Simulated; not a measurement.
InSe

Input

```
crystal:
  lattice:
    - [5.8749264423, -2.0552742521, -0.0052948673]
    - [5.8749264423, 2.0552742521, -0.0052948673]
    - [-1.6051187023, 0.0, 4.2720903652]
  atoms:
    - { symbol: In, position: [0.8858026589, 0.8858026589, 0.0290539339] }
    - { symbol: In, position: [0.1141973411, 0.1141973411, 0.9709460661] }
    - { symbol: Se, position: [0.6287849558, 0.6287849558, 0.5935378053] }
    - { symbol: Se, position: [0.3452787783, 0.3452787783, 0.3625132294] }
basis:
  ecutwfc: 420
kpoints:
  mp_grid: { grid: [8, 8, 6] }
hamiltonian:
  xc: pbesol
scf:
  occupations: { method: gaussian, width: 0.05 }
output:
  forces: true
  stress: true
  eigenvalues: true
  write_density: true
  write_potential: true
  elf: true
  volumetric_format: npy
```

Launched as:

```sh
dft run input.yaml --threads 1 --pin off --max-ram 2560MiB --backend cpu --events-out ev --progress --plain --runs-dir out
```

Below, planes, directions and counts refer to the conventional cell (a = 11.75 Å, b = 4.11 Å, c = 4.56 Å, α = 90.00°, β = 110.64°, γ = 90.00°).

Space group Cm; changed on purpose from its base cell (atom 3 (Se) moved -0.300 A towards its neighbour atom 1 (In) at 2.673 A); not relaxed (largest force 1.2 eV/Å).

All numbers below come from DFT PBEsol, scalar-relativistic, plane waves, PAW.

What will maps of the valence pseudo-density and electron localisation function show?

Answer. In–Se (2.67 Å): the density is about 0.39 e/Å³ at the midpoint; the ELF is about 0.50 at the midpoint.
In–In (2.79 Å): ρ at the midpoint is about 0.33 e/Å³; the ELF reaches about 0.55 near the midpoint.
In–Se (2.97 Å): ρ is about 0.24 e/Å³ halfway; the ELF is about 0.50 at the midpoint and 0.20 at its lowest between the atoms.

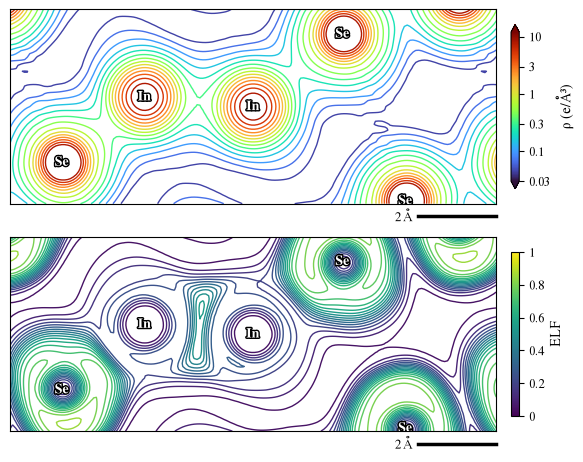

Computed valence pseudo-density and electron localisation function on the (010) plane of the conventional cell, in this order. 

In a PAW calculation such maps are meaningful between the atoms, not at the nuclei.

Timing: the PBEsol single point behind this (4 atoms in its input) needed 46 s on one thread of Intel Xeon at 2.7 GHz, with a peak memory of 0.59 GiB. The host was shared, and the program was a development build.
